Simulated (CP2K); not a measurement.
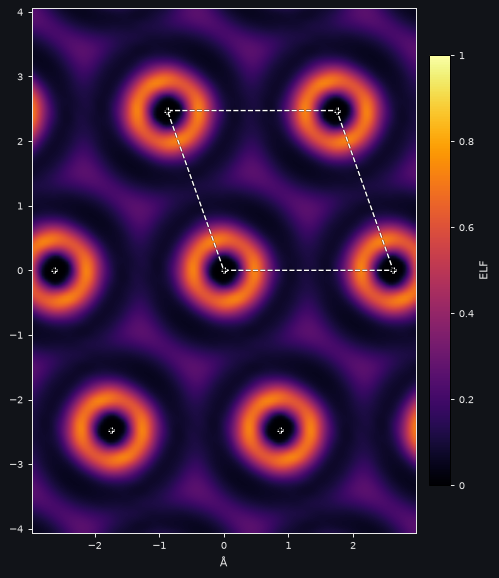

The electron localisation function of the up spins on a plane through atoms (crosses mark nuclei in the plane).

Theory: CP2K 2026.2, Kohn-Sham DFT of a periodic cell, PBE, GTH-PBE with UZH-DZVP basis.

Candidates:
A. V, a = 5.25 Å, b = 2.62 Å, c = 2.62 Å, α = 109.47°, β = 109.47°, γ = 109.47°. Space group Im-3m; computed pressure about −5 GPa in this cell; spin-polarised, but the moments vanished.
B. AlCo, a = 5.64 Å, b = 2.82 Å, c = 2.82 Å, α = 90.00°, β = 90.00°, γ = 90.00°. Space group Pm-3m; a cell that goes back to a database of computed crystals (as listed there, or changed since), not necessarily the ambient phase; computed pressure about 6 GPa in this cell; spin-polarised, but the moments vanished.

> Which candidate gave the map?

Candidate A: V on the (100) plane of the calculation cell, which holds V. V–V (2.62 Å): the ELF is about 0.10 at the midpoint.

Of two timed runs behind this (PBE single point; inputs of 2 to 4 atoms), the shorter took 3.1 min of wall time and the longer 6.1 min, on one thread of Arm Neoverse V1. Launch command of the longer: `OMP_NUM_THREADS=1 cp2k.psmp -i v_scf.inp -o v_scf.out`. The hosts were shared, so the times are rough.
